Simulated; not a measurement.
## Energy of Ag along a strain of the cell

System: Ag (1 atom in the cell).
Method: DFT LDA, scalar-relativistic, plane waves, PAW, no spin polarisation.

The 5 runs differ only in the geometry, by a strain of the cell at fixed fractional positions. Against run 3, the strain is εxx = η and εyy = η. The structure derives from a Materials Project entry.

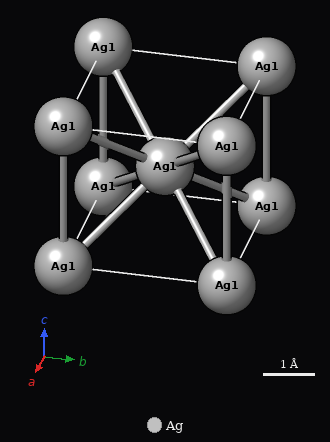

Figure 1. The structure of run 3 (ball-and-stick view of the cell 2 times as large as that of the calculation, set on its symmetry axes, seen at an oblique angle; atoms are numbered from 1 in the order of the input).

## Input of run 3
```yaml
crystal:
  lattice:
    - [-1.655654, 1.655654, 1.5728713]
    - [1.655654, -1.655654, 1.5728713]
    - [1.655654, 1.655654, -1.5728713]
  atoms:
    - { symbol: Ag, position: [0.0, 0.0, 0.0] }
basis:
  ecutwfc: 420
kpoints:
  mp_grid: { grid: [20, 20, 20] }
hamiltonian:
  xc: lda
scf:
  occupations: { method: gaussian, width: 0.15 }
output:
  forces: true
  stress: true
  eigenvalues: true
```

Command:
```bash
dft run input.yaml --threads 1 --pin off --max-ram 2560MiB --backend cpu --events-out ev --progress --plain --runs-dir out
```

Lattice vectors (Å) and fractional positions of run 3:
```
  -1.655654    1.655654    1.572871
   1.655654   -1.655654    1.572871
   1.655654    1.655654   -1.572871
Ag  0.000000  0.000000  0.000000
```

Run 2 differs from it as follows:
```diff
-    - [-1.655654, 1.655654, 1.5728713]
-    - [1.655654, -1.655654, 1.5728713]
-    - [1.655654, 1.655654, -1.5728713]
+    - [-1.61426265, 1.61426265, 1.5728713]
+    - [1.61426265, -1.61426265, 1.5728713]
+    - [1.61426265, 1.61426265, -1.5728713]
```

## Results, with one run withheld

| run | strain parameter η (%) | free energy per atom, from the lowest run given (meV) | pressure (GPa) |
| --- | --- | --- | --- |
| 1 | −5.0000 | 0.00 | 5.11 |
| 2 | −2.5000 | ? | ? |
| 3 | 0.0000 | 18.04 | −7.54 |
| 4 | 2.5000 | 68.74 | −11.32 |
| 5 | 5.0000 | 138.86 | −13.95 |

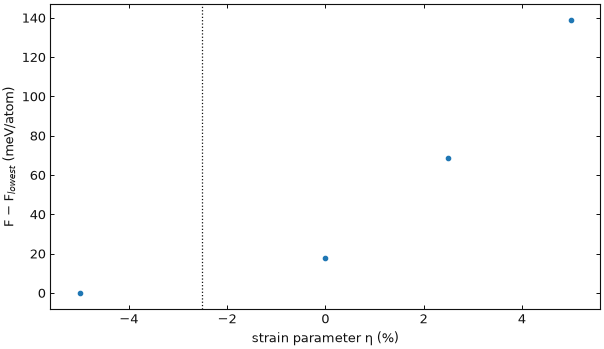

Figure 2. Free energy per atom of the runs given; the dotted line marks run 2.

What should run 2 give?

A quadratic polynomial in the coordinate, fitted to the 4 runs given, misses them by at most 1.82 meV per atom. With x = η − 0.6250, it reads F = 28.93 + 16.49 x + 2.01 x² (meV per atom). At run 2 it gives −2.97 meV per atom, and the run itself gives −7.10. The fit has its minimum at η = −3.4770 %. So low a polynomial doesn't follow these energies more closely.

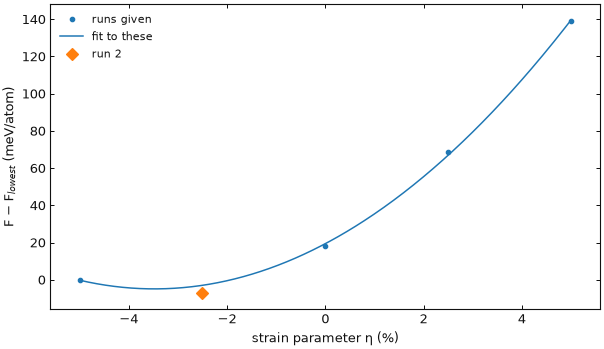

Figure 3. The fit and the withheld run.

## Output, shortened to warnings, some set-up lines, iterations and results (run 2)
```
Basis set: ecut = 420 eV, 321 PW (Γ)
Symmetry: 16 space group operations
k-points: 641 of 8000
Initial density: superposition of atomic densities (neutral atoms: chi_scale 0, normalization atom), corrected by the library's trained network
[...]
SCF iter   1: F=—  HF=-7458.119449 eV  |F-HF|=—  |Δ(HF+E_count)|=         —  Δρ=1.46e-2  dr2=2.91e-2  ethr=1.77e-3  ⟨swp⟩=4.5  Hψ=43514  notcnv=0
SCF iter   2: F=—  HF=-7458.111001 eV  |F-HF|=—  |Δ(HF+E_count)|=   8.45e-3  Δρ=4.64e-3  dr2=2.24e-3  ethr=1.53e-4  ⟨swp⟩=1.5  Hψ=15220  notcnv=0
SCF iter   3: F=—  HF=-7458.110310 eV  |F-HF|=—  |Δ(HF+E_count)|=   6.91e-4  Δρ=1.70e-3  dr2=1.49e-4  ethr=1.18e-5  ⟨swp⟩=2.3  Hψ=12145  notcnv=0
SCF iter   4: F=—  HF=-7458.110276 eV  |F-HF|=—  |Δ(HF+E_count)|=   3.37e-5  Δρ=1.19e-4  dr2=8.49e-7  ethr=7.82e-7  ⟨swp⟩=2.9  Hψ=14432  notcnv=0
SCF iter   5: F=—  HF=-7458.110279 eV  |F-HF|=—  |Δ(HF+E_count)|=   2.68e-6  Δρ=1.65e-5  dr2=2.20e-8  ethr=4.47e-9  ⟨swp⟩=2.1  Hψ=9826  notcnv=0
SCF iter   6: F=-7458.110279 eV  HF=-7458.110279 eV  |F-HF|=1.17e-9  |Δ(HF+E_count)|=   2.67e-9  Δρ=3.59e-6  dr2=2.01e-9  ethr=1.16e-10  ⟨swp⟩=3.2  Hψ=29863  notcnv=0
SCF 1 converged in 6 iterations: F = -7458.110279 eV  dr2 = 2.01e-9
SCF converged after 6 iterations
Free energy (F): -7458.110279 eV
Harris-Foulkes:  -7458.110279 eV  (|F-HF|=1.17e-9)
Internal energy: -7458.105128 eV  (E = F + TS)
E sigma→0 (E₀):  -7458.107703 eV
Entropy (-TS):   -0.005151 eV (-5.151 meV/atom)
Fermi energy:    17.871571 eV
--- Per-component energies (eV) ---
  E_band       = -225.148681
  E_kinetic    = 528.037572
  E_local      = -2136.027065  (includes V_loc(G=0)·N_el)
  E_nonlocal   = 86.292299
  E_hartree    = 972.309963
  E_xc         = -184.095510
  E_vxc        = -235.147127  (∫ρ·V_xc dr)
  E_paw        = -3770.133213  (= ΣΔE_a)
  E_vpaw       = -412.926999  (= ΣTr[D̂ρ^β])
  E_aug_tail   = 0.000248  (compensation charges beyond the density's cutoff)
  E_ewald      = -2955.214230
  E_core_change = 0.724807  (= ΣΔE_core)
  E_smearing   = -0.005151  (= −TS)
  E_closure    = 0.000000  (closes the sum)
  Σ components = -7458.110279   (vs F -7458.110279, Δ=0.00e0)
--- Forces (eV/Å), atoms counted from 1 ---
  atom   1  Ag    -0.00000000     0.00000000     0.00000000
  max |Σ_I F_I| component: 1.23e-32 eV/Å
--- Stress (GPa, compression-positive) ---
       -1.965934       0.000000       0.000000
        0.000000      -1.965934       0.000000
        0.000000       0.000000      -2.786188
  P = ⅓ Tr σ = -2.2394 GPa (-22.394 kbar)
```

Time and hardware: 5 timed runs behind this (LDA single point) took 2.2 to 6.8 s of wall time each (median 5.5 s), on one thread of AMD EPYC 7R43 (Zen 3). The hosts were shared, and the program was a development build.
